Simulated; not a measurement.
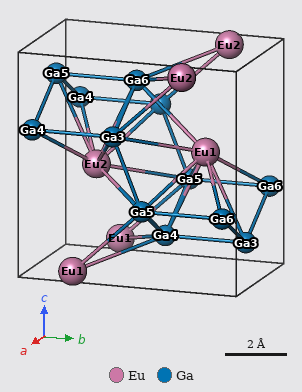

Starting structure of a crystal of EuGa2 (set up in Imma). A ball-and-stick model of the conventional cell (2 times the calculation's cell), seen slightly off an axis. Lengths and directions refer to the drawn axes.

Method: DFT PBEsol, scalar-relativistic, plane waves, PAW.

The input:
```yaml
crystal:
  lattice:
    - [-2.33066734, 3.82541678, 3.83163738]
    - [2.33066734, -3.82541678, 3.83163738]
    - [2.33066734, 3.82541678, -3.83163738]
  atoms:
    - { symbol: Eu, position: [0.29762, 0.04762, 0.25], spin: 7.45 }
    - { symbol: Eu, position: [0.70238, 0.95238, 0.75], spin: 7.45 }
    - { symbol: Ga, position: [0.09523, 0.66088, 0.43435] }
    - { symbol: Ga, position: [0.72653, 0.66088, 0.06565] }
    - { symbol: Ga, position: [0.90477, 0.33912, 0.56565] }
    - { symbol: Ga, position: [0.27347, 0.33912, 0.93435] }
basis:
  ecutwfc: 420
kpoints:
  mp_grid: { grid: [8, 8, 8] }
hamiltonian:
  xc: pbesol
scf:
  occupations: { method: gaussian, width: 0.05 }
  lower_state_search: "off"
output:
  forces: true
  stress: true
  eigenvalues: true
  populations: true
  hubbard: { sites: [{ species: Eu, l: f }] }
  write_density: true
  write_potential: true
  elf: true
  volumetric_format: npy
magnetization:
  spin_polarized: true
relax:
  adjacent_minimum: "off"
  f_tol: 0.005
  max_steps: 80
  cell: { stress_tol: 0.05 }
```

Run as
```bash
dft run input.yaml --threads 8 --pin off --max-ram 14336MiB --backend cpu --events-out ev --progress --plain --runs-dir out
```

Predict the outcome.

Answer. The largest moves relative to the cell, 0.052 Å, are those of Ga3, Ga4, Ga5 and Ga6. Ga3 goes roughly along +b. By element the largest moves are Ga 0.052 Å, Eu 0.033 Å. Cell: a 4.661 → 4.501 Å (−3.4 %), b 7.651 → 7.378 Å (−3.6 %), c 7.663 → 7.577 Å (−1.1 %). Volume −7.9 %. Some distances before and after: Eu1–Ga3 3.467 → 3.326 Å, Eu1–Ga5 3.290 → 3.190 Å, Ga3–Ga6 2.701 → 2.617 Å, Eu1–Ga5 (another image) 3.158 → 3.078 Å. The space group stays Imma (No. 74). After 5 accepted moves (6 points after the start) the energy has fallen by 27.5 meV per atom. The largest force component goes from 0.12 to 0.00089 eV/Å. The pressure goes from −4.07 to −0.01 GPa. At 1 point the geometry stayed and the basis and grid were re-selected for the new cell (energy shift of 0.7 meV per atom at most each time). The run took 2.7 min on 8 threads of Arm Neoverse V1, on a shared host, peak memory 1.5 GiB.

After the run, drawn alike:

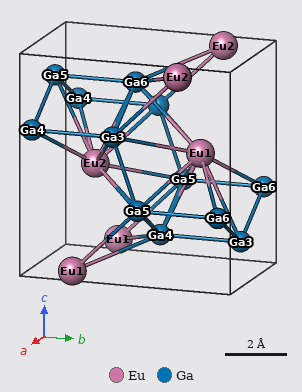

Limits of the set-up: 4f states are treated without a Hubbard U.
